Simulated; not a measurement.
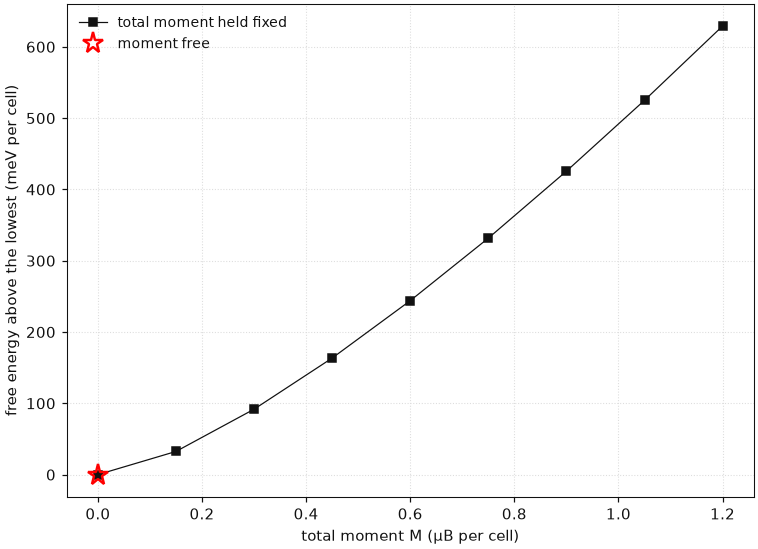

Fixed-spin-moment scan.
System: NaNbSe2 (P6_3/mmc, 8 atoms in the cell).
Method: DFT, PBE, PAW, plane waves, scalar-relativistic; cutoff 420 eV, 7×7×2 k-mesh, Fermi–Dirac smearing of 0.1 eV, collinear spins.

Q: Which total moment is preferred in this cell?

A: Among the held moments the energy is lowest at M = 0 μB. The best free run ends at M = 0.0 μB, at or below every held value. Antiparallel orders weren't tried, and these are the states found from these starts; lower ones may exist.

Cost: 11 timed runs behind this (inputs of 8 atoms) took 6.2 to 16 s of wall time each (median 13 s), on 2 threads of Arm Neoverse V1. The hosts were shared, so the times are rough. The program was a development build.
